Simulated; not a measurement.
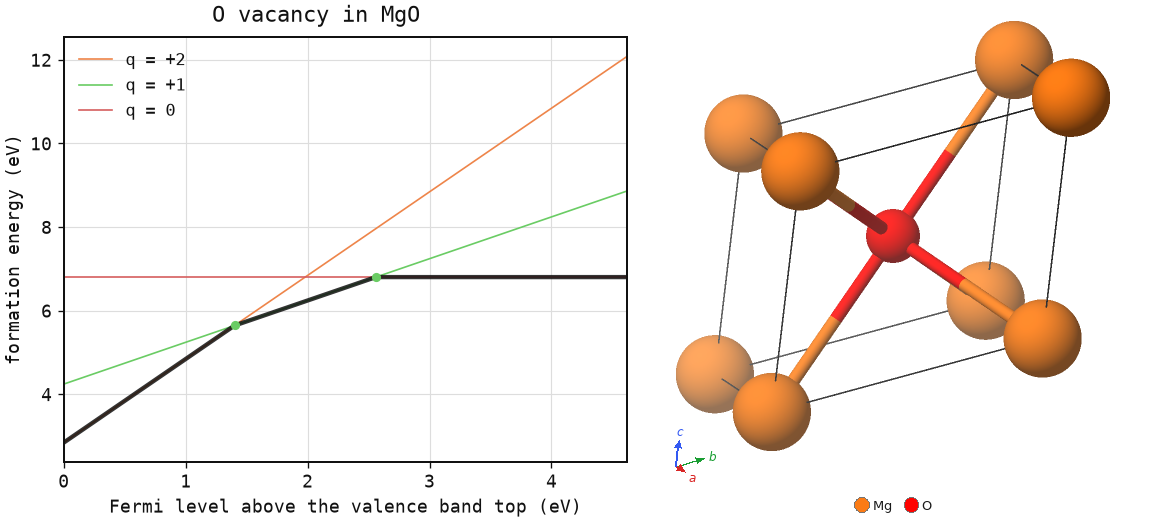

Method: plane-wave DFT with PAW datasets, no spin-orbit coupling: charge states of a defect in a supercell, each relaxed, energies with the Fermi level at the host's valence band top, point-charge and alignment terms added, levels over that top; states with a carrier in a band of the host get no energy and no level, and a charge is named only where none of them lies lower; host gap over the whole zone. Level: PBEsol.

- host atoms in supercell: 32
- wave cutoff: 420 eV
- k mesh: 2×2×2
- k shift: (0.5, 0.5, 0.5) (mesh steps)
- xc grid: 2
- gaussian smearing: 0.02 eV
- start displacement: 0.03 Å
- electrons started on: no chosen atoms
- host gap: 4.62 eV

Cell as given: a = 2.980 Å, b = 2.980 Å, c = 2.980 Å, α = 60.00°, β = 60.00°, γ = 60.00°; 2 atoms.

**Figure.** Formation energy of each charge state against the Fermi level for O vacancy in MgO. The thick line follows the lowest charge state; the axis spans the host's computed gap. The cell is drawn beside the plot.

The stable charge changes at 1.40 eV (+2/+1) and 2.56 eV (+1/0) above the valence band top. Of the charges run, the lowest is +2 at the valence band top, +1 at mid-gap and 0 at the conduction band bottom, 4.62 eV higher. With the Fermi level at mid-gap the formation energy is 6.6 eV against the elements' standard states.

Note: net starting moment lost; potential alignment in doubt; random start near the defect, other minima possible; small supercell.

Wall time of the runs: PBEsol single point (32 atoms), 1.3 s; PBEsol relaxation (3 runs, 31 atoms), 44 to 47 s each. They ran on 8 threads of Arm Neoverse V1. Launch command: `dft run input.yaml --threads 8 --pin off --max-ram 16384MiB --backend cpu --events-out ev --progress --plain --runs-dir out`. The times give a sense of scale, and aren't a controlled comparison. The machines were shared, so the times are rough. The program was a development build.
